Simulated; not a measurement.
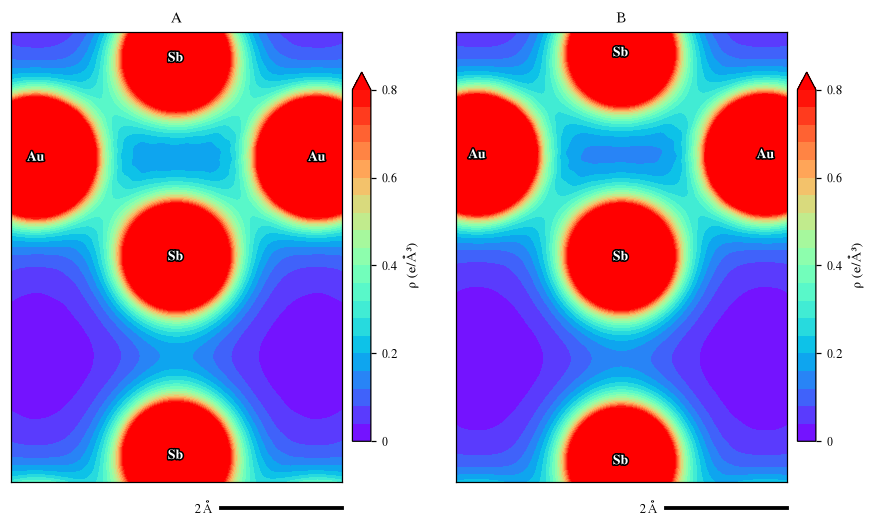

Sb2Au. The valence pseudo-density of two cells that differ in size, on the (11̄0) plane of each (indices in the axes of the calculation cell), at one length scale and on one colour scale: B has 25.8 Å³ an atom and A 23.9.

Space group Fm-3m; computed without spin polarisation.

The calculation used DFT LDA, scalar-relativistic, plane waves, PAW.

In a PAW calculation such maps are meaningful between the atoms, not at the nuclei.

The larger cell:

```
Sb Au
1.0
     0.00000    3.38423    3.38423
     3.38423    0.00000    3.38423
     3.38423    3.38423    0.00000
Sb Au
2 1
Direct
  0.25000 0.25000 0.25000
  0.75000 0.75000 0.75000
  0.00000 0.00000 0.00000
```

The smaller cell: a = 4.662 Å, b = 4.662 Å, c = 4.662 Å, α = 60.00°, β = 60.00°, γ = 60.00°.

What does the compression do to the bonding and the properties?

Answer. From the larger cell to the smaller, Sb–Au goes from 2.93 to 2.86 Å, and the density at its midpoint from 0.29 to 0.33 e/Å³; the pressure goes from −1.7 to 6 GPa.

Wall time of the runs with 3 atoms in the input: LDA single point, 12 s; LDA cell relaxation, 63 s. They ran on one thread of Arm Neoverse V1. The times give a sense of scale, and aren't a controlled comparison. The hosts were shared with other jobs. The program was a development build.
